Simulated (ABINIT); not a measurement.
# Optical-spectrum calculation of ZrH2 (part 1 of 2)

ZrH2 (3 atoms in the cell), computed with Kohn-Sham DFT of a periodic cell, PBE, spin-orbit coupling, PseudoDojo NC FR PBE v0.4 standard, no spin polarisation (ABINIT 10.8.3).

The structure derives from a Materials Project entry.

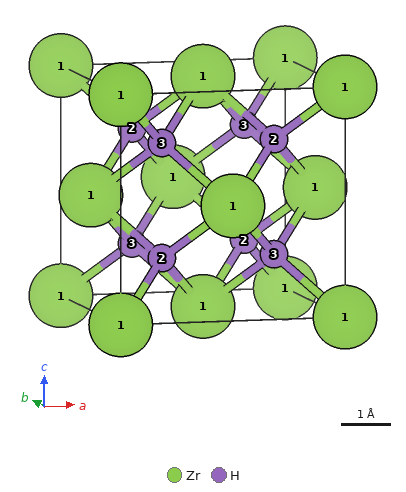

Fig. 1: The input geometry (ball-and-stick view of the cell 4 times as large as that of the calculation, set on its symmetry axes, seen slightly off an axis; atoms are numbered from 1 in the order of the input). Near neighbours in the crystal (not all of them lie inside the picture): Zr has 8 H at 2.09 Å; H has 4 Zr at 2.09 Å.

## Summary

| quantity | value |
| --- | --- |
| outcome | converged |
| space group (tolerance 0.01 Å) | Fm-3m (225) |
| electrons treated | 14 |
| free energy | −1410.8959 eV |
| Fermi energy of the self-consistent step | 10.015 eV |
| pressure | −0.82 GPa |
| largest force (length of the vector) | under 0.001 eV/Å |
| hardware | 1 thread of Arm Neoverse V2, 24 GiB of memory available, shared host |
| wall time | 4.6 min |
| peak memory | 1.6 GiB |

## Remarks

Points of doubt noted for this run: no intraband term.

## Input file
```
# Datasets
ndtset 3

# Pseudopotentials
pp_dirpath "./"
pseudos "Zr.upf, H.upf"

# Structure
acell 3*1.0
rprim
     0.0000000000     4.5527754226     4.5527754226
     4.5527754226     0.0000000000     4.5527754226
     4.5527754226     4.5527754226     0.0000000000
ntypat 2
znucl 40 1
natom 3
typat 1 2 2
xred
            0.0            0.0            0.0
            1/4            1/4            1/4
            3/4            3/4            3/4

# Plane-wave basis
ecut 870.764360 eV

# k points
ngkpt 6 6 6
nshiftk 4
shiftk
     0.5000000000     0.5000000000     0.5000000000
     0.5000000000     0.0000000000     0.0000000000
     0.0000000000     0.5000000000     0.0000000000
     0.0000000000     0.0000000000     0.5000000000
istwfk *1

# Exchange and correlation
ixc 11

# Bands and occupations
occopt 3
tsmear 0.00183747

# Spin
nspinor 2
nspden 1
so_psp 2*1

# SCF cycle
nstep 80

# Output
iomode 3
prteig 0
prtebands 0

# Dataset 1: ground state
nband1 22
tolvrs1 1.0e-12
prtden1 1
prtwf1 0
kptopt1 1

# Dataset 2: empty bands at fixed density
iscf2 -3
getden2 1
nband2 34
nbdbuf2 4
tolwfr2 1.0e-12
nstep2 120
prtden2 0
kptopt2 1

# Dataset 3: wave functions and velocity matrix elements in the full zone
optdriver3 8
wfk_task3 "wfk_optics_fullbz"
getwfk3 2
nband3 30
kptopt3 1
prtevk3 1
inclvkb3 2
```

## File optic.abi
```
&FILES
 ddkfile_1 = 'runo_DS3_1_EVK.nc',
 ddkfile_2 = 'runo_DS3_2_EVK.nc',
 ddkfile_3 = 'runo_DS3_3_EVK.nc',
 wfkfile = 'runo_DS3_WFK.nc'
/
&PARAMETERS
 broadening = 0.007350,
 domega = 0.002,
 maxomega = 0.8,
 scissor = 0.000000,
 tolerance = 0.002
/
&COMPUTATIONS
 num_lin_comp = 1,
 lin_comp = 11,
 num_nonlin_comp = 0
/
```

Run as:
```bash
abinit run.abi > log 2>&1
optic optic.abi > optic.log 2>&1
```

## The program's output
```
.Version 10.8.3 of ABINIT
 DATASET    1 : space group Fm -3 m (#225); Bravais cF (face-center cubic)
================================================================================
 Values of the parameters that define the memory need for DATASET  1.
     intxc =       0    ionmov =       0      iscf =       7    lmnmax =      15
     lnmax =      15     mgfft =      36  mpssoang =       5    mqgrid =    3001
     natom =       3  nloc_mem =       1    nspden =       1   nspinor =       2
    nsppol =       1      nsym =      48    n1xccc =    2501    ntypat =       2
    occopt =       3   xclevel =       2
       mpw =        1642          nfft =       46656          nkpt =          28
================================================================================
================================================================================

 DATASET    2 : space group Fm -3 m (#225); Bravais cF (face-center cubic)
================================================================================
 Values of the parameters that define the memory need for DATASET  2.
     intxc =       0    ionmov =       0      iscf =      -3    lmnmax =      15
     lnmax =      15     mgfft =      36  mpssoang =       5    mqgrid =    3001
     natom =       3  nloc_mem =       1    nspden =       1   nspinor =       2
    nsppol =       1      nsym =      48    n1xccc =    2501    ntypat =       2
    occopt =       3   xclevel =       2
       mpw =        1642          nfft =       46656          nkpt =          28
================================================================================
================================================================================

 DATASET    3 : space group Fm -3 m (#225); Bravais cF (face-center cubic)
================================================================================
 Values of the parameters that define the memory need for DATASET  3.
     intxc =       0    ionmov =       0      iscf =       7    lmnmax =      15
     lnmax =      15     mgfft =      36  mpssoang =       5    mqgrid =    3001
     natom =       3  nloc_mem =       1    nspden =       1   nspinor =       2
    nsppol =       1      nsym =      48    n1xccc =    2501    ntypat =       2
    occopt =       3   xclevel =       2
       mpw =        1642          nfft =       46656          nkpt =          28
================================================================================
================================================================================

--------------------------------------------------------------------------------
------------- Echo of variables that govern the present computation ------------
--------------------------------------------------------------------------------
 -outvars: echo values of preprocessed input variables --------
            acell      1.0000000000E+00  1.0000000000E+00  1.0000000000E+00 Bohr
              amu      9.12240000E+01  1.00794000E+00
             ecut      3.20000000E+01 Hartree
           getden1          0
           getden2          1
           getden3          0
           getwfk1          0
           getwfk2          0
           getwfk3          2
             iscf1          7
             iscf2         -3
             iscf3          7
              ixc          11
           jdtset        1    2    3
         kptrlatt        6   -6    6     -6    6    6     -6   -6    6
          kptrlen      5.46333051E+01
            natom           3
            nband1         22
            nband2         34
            nband3         30
           nbdbuf1          0
           nbdbuf2          4
           nbdbuf3          0
           ndtset           3
            ngfft          36      36      36
             nkpt          28
          nspinor           2
            nstep1         80
            nstep2        120
            nstep3         80
             nsym          48
           ntypat           2
           occopt           3
        optdriver1          0
        optdriver2          0
        optdriver3          8
           prtden1          1
           prtden2          0
           prtden3          1
        prtebands           0
           prteig           0
           prtevk1          0
           prtevk2          0
           prtevk3          1
            prtwf1          0
            prtwf2          1
            prtwf3          1
            rprim      0.0000000000E+00  4.5527754226E+00  4.5527754226E+00
                       4.5527754226E+00  0.0000000000E+00  4.5527754226E+00
                       4.5527754226E+00  4.5527754226E+00  0.0000000000E+00
           shiftk      5.00000000E-01  5.00000000E-01  5.00000000E-01
          spgroup         225
           tolvrs1     1.00000000E-12
           tolvrs2     0.00000000E+00
           tolvrs3     0.00000000E+00
           tolwfr1     0.00000000E+00
           tolwfr2     1.00000000E-12
           tolwfr3     0.00000000E+00
           tsmear      1.83747000E-03 Hartree
            typat      1  2  2
         wfk_task1          0
         wfk_task2          0
         wfk_task3          7
           xangst      0.0000000000E+00  0.0000000000E+00  0.0000000000E+00
                       1.2046124992E+00  1.2046124992E+00  1.2046124992E+00
                       3.6138374975E+00  3.6138374975E+00  3.6138374975E+00
            xcart      0.0000000000E+00  0.0000000000E+00  0.0000000000E+00
                       2.2763877113E+00  2.2763877113E+00  2.2763877113E+00
                       6.8291631339E+00  6.8291631339E+00  6.8291631339E+00
             xred      0.0000000000E+00  0.0000000000E+00  0.0000000000E+00
                       2.5000000000E-01  2.5000000000E-01  2.5000000000E-01
                       7.5000000000E-01  7.5000000000E-01  7.5000000000E-01
            znucl       40.00000    1.00000

================================================================================

 chkinp: Checking input parameters for consistency, jdtset=   1.

 chkinp: Checking input parameters for consistency, jdtset=   2.

 chkinp: Checking input parameters for consistency, jdtset=   3.

================================================================================
== DATASET  1 ==================================================================

--- !DatasetInfo
iteration_state: {dtset: 1, }
dimensions: {natom: 3, nkpt: 28, mband: 22, nsppol: 1, nspinor: 2, nspden: 1, mpw: 1642, }
cutoff_energies: {ecut:  32.0, pawecutdg:  -1.0, }
electrons: {nelect:   1.40000000E+01, charge:   0.00000000E+00, occopt:   3.00000000E+00, tsmear:   1.83747000E-03, }
meta: {optdriver: 0, ionmov: 0, optcell: 0, iscf: 7, paral_kgb: 0, }
...

 Exchange-correlation functional for the present dataset will be:
  GGA: Perdew-Burke-Ernzerhof functional - ixc=11
  J.P.Perdew, K.Burke, M.Ernzerhof, PRL 77, 3865 (1996)

 Real(R)+Recip(G) space primitive vectors, cartesian coordinates (Bohr,Bohr^-1):
 R(1)=  0.0000000  4.5527754  4.5527754  G(1)= -0.1098231  0.1098231  0.1098231
 R(2)=  4.5527754  0.0000000  4.5527754  G(2)=  0.1098231 -0.1098231  0.1098231
 R(3)=  4.5527754  4.5527754  0.0000000  G(3)=  0.1098231  0.1098231 -0.1098231
 Unit cell volume ucvol=  1.8873771E+02 bohr^3
 Angles (23,13,12)=  6.00000000E+01  6.00000000E+01  6.00000000E+01 degrees

 getcut: wavevector=  0.0000  0.0000  0.0000  ngfft=  36  36  36
         ecut(hartree)=     32.000   => boxcut(ratio)=   2.19569

--- Pseudopotential description ------------------------------------------------
- pspini: atom type   1  psp file is ./Zr.upf
  40.00000  12.00000  180419                  znucl, zion, pspdat
12 -101130 2 -1 1622                          pspcod,pspxc,lmax,lloc,mmax
     nproj     2     3     3     0
     spin-orbit psp
        nprojso     4     3     0

- pspini: atom type   2  psp file is ./H.upf
   1.00000   1.00000  180424                  znucl, zion, pspdat
12 -101130 1 -1 1166                          pspcod,pspxc,lmax,lloc,mmax
     nproj     2     2     0     0
     spin-orbit psp
        nprojso     2     0     0

   2.73447034E+02                                ecore*ucvol(ha*bohr**3)
--------------------------------------------------------------------------------

================================================================================

--- !BeginCycle
iteration_state: {dtset: 1, }
solver: {iscf: 7, nstep: 80, nline: 4, wfoptalg: 0, }
tolerances: {tolvrs: 1.00E-12, }
...

     iter   Etot(hartree)      deltaE(h)  residm     vres2
 ETOT  1  -51.812034601602    -5.181E+01 1.055E-01 1.144E+02
 ETOT  2  -51.847218016139    -3.518E-02 2.409E-02 1.366E+01
 ETOT  3  -51.849463170414    -2.245E-03 1.759E-02 1.409E-02
 ETOT  4  -51.849467133705    -3.963E-06 1.376E-03 1.003E-03
 ETOT  5  -51.849467218093    -8.439E-08 3.482E-04 3.248E-06
 ETOT  6  -51.849467218420    -3.267E-10 1.534E-04 1.261E-08
 ETOT  7  -51.849467218421    -1.357E-12 3.754E-05 4.915E-11
 ETOT  8  -51.849467218421    -2.913E-13 1.394E-05 8.022E-14

 At SCF step    8       vres2   =  8.02E-14 < tolvrs=  1.00E-12 =>converged.

 Cartesian components of stress tensor (hartree/bohr^3)
  sigma(1 1)=  2.79889537E-05  sigma(3 2)=  0.00000000E+00
  sigma(2 2)=  2.79889537E-05  sigma(3 1)=  0.00000000E+00
  sigma(3 3)=  2.79889537E-05  sigma(2 1)=  0.00000000E+00
```
